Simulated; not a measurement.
Given this structure:

```
Hf S
1.0
     3.59243    0.00000    0.00000
    -1.79622    3.11114    0.00000
     0.00000    0.00000    5.94592
Hf S
1 2
Direct
  0.00000 0.00000 0.00000
  0.66667 0.33333 0.75622
  0.33333 0.66667 0.24378
```

What does this file describe?

Answer. It has the composition HfS₂. Symmetry: P-3m1 (No. 164), primitive hexagonal lattice. It belongs to the family called cadmium iodide (CdI₂, 1T) type. Cell content 1 Hf, 2 S; Z = 1. Around each Hf lie six S in an octahedral arrangement at 2.53 Å. The coordination shell of S holds three Hf in a trigonal pyramidal arrangement at 2.53 Å. Some metal-metal contacts may not be counted. The contacts within bonding distance build HfS2 layers parallel to (001).

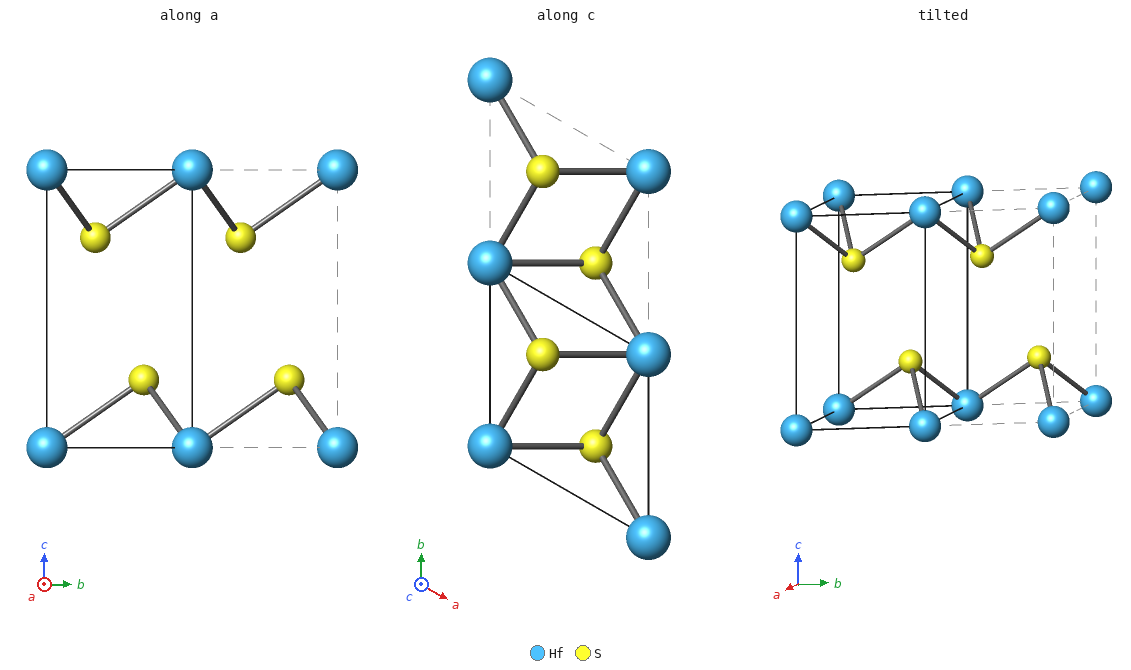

Ball-and-stick model, viewed along the a axis, along the c axis and slightly off an axis. A block of 1×2×1 cells is shown, with one conventional unit cell in solid outline.

Provenance: a structure listed in the Materials Project. A relaxation with the program, DFT PBEsol, scalar-relativistic, plane waves, PAW gave the geometry drawn.

A run of the PBEsol cell relaxation behind this (3 atoms in its input) took 34 s (wall time) on one thread of Arm Neoverse V2, with a peak memory of 0.42 GiB. Command: `dft run input.yaml --threads 1 --pin off --max-ram 4096MiB --backend cpu --events-out ev --progress --plain --runs-dir out`. The host was shared with other jobs. The program was a development build.
